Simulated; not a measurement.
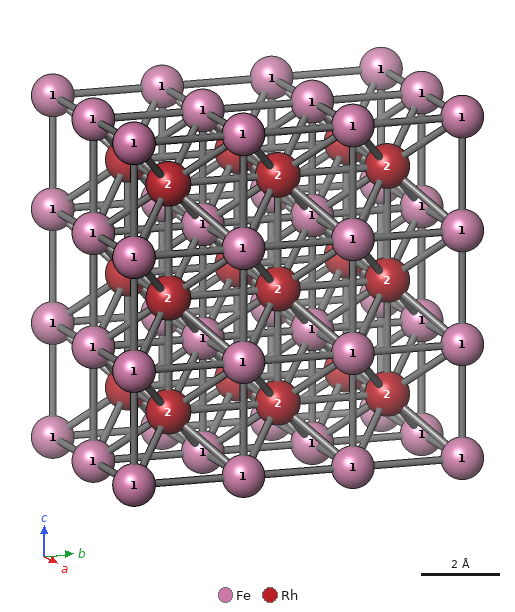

Reference structure: solid FeRh (set up in Pm-3m). Style: ball-and-stick. Shown: the cell of the calculation, repeated 2 × 3 × 3 with one cell outlined, slightly off an axis.

Level of theory: DFT PBE, scalar-relativistic, plane waves, PAW. (plane-wave cutoff 420 eV; k-point mesh 14 × 14 × 14; occupations gaussian; smearing width 0.1 eV; collinear spin)

Now this is done to it. Biaxial strain in the a–b plane, −3.0 %, is applied. The c axis and the atoms are relaxed.

Input file:
```yaml
crystal:
  lattice:
    - [2.9180591051, 0.0, 0.0]
    - [0.0, 2.9180591051, 0.0]
    - [0.0, 0.0, 3.0624579061]
  atoms:
    - { symbol: Fe, position: [0.0, 0.0, 0.0], spin: 3.53 }
    - { symbol: Rh, position: [0.5, 0.5, 0.5], spin: 1.15 }
basis:
  ecutwfc: 420
kpoints:
  mp_grid: { grid: [14, 14, 14] }
hamiltonian:
  xc: pbe
scf:
  occupations: { method: gaussian, width: 0.1 }
output:
  forces: true
  stress: true
  eigenvalues: true
  populations: true
magnetization:
  spin_polarized: true
relax:
  adjacent_minimum: "off"
  f_tol: 0.008
  max_steps: 40
  cell: { stress_tol: 0.05, fix: [a, b, gamma] }
```

**What does the calculation give for the changed structure?**

The drawn cell changes as follows: a = b 3.008 → 2.918 Å (−3.0 %), c 3.008 → 3.152 Å (+4.8 %); the volume changes by −1.4 %. The atoms keep their places relative to the cell (all moves are under 0.005 Å). Near-neighbour distances before and after: Fe–Fe 3.008 → 2.918 to 3.152 Å, Rh–Rh 3.008 → 2.918 to 3.152 Å, Fe–Rh 2.605 → 2.596 Å. The space group (tolerance 0.01 Å) goes from Pm-3m (No. 221) to P4/mmm (No. 123). The energy rises by 14.0 meV per atom. The pressure goes from 0.0 to 3.2 GPa. The principal stresses (compression positive) are 0.0 GPa along c and 4.7 GPa across it. The absolute magnetisation per cell goes from 4.36 to 4.31 μB (net moment 4.24 and 4.19 μB). Both are metals.

Drawn alike, the variant:

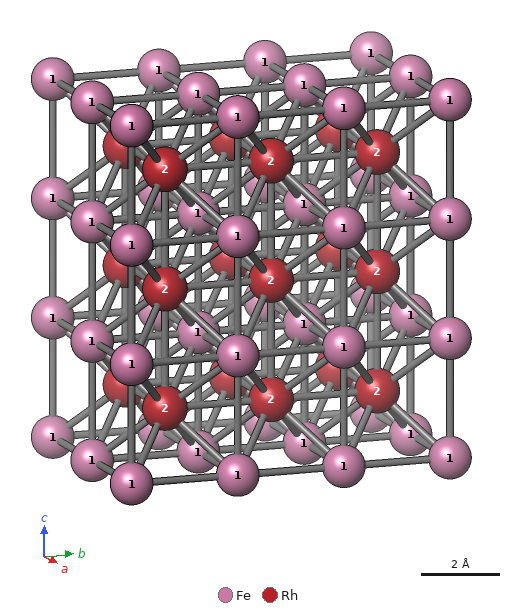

Wall-clock times with 2 atoms in the input, where recorded: PBE single point, 15 s; PBE cell relaxation, 3.7 min. They ran on one thread (processor not recorded). The times give a sense of scale, and aren't a controlled comparison. The program was a development build.
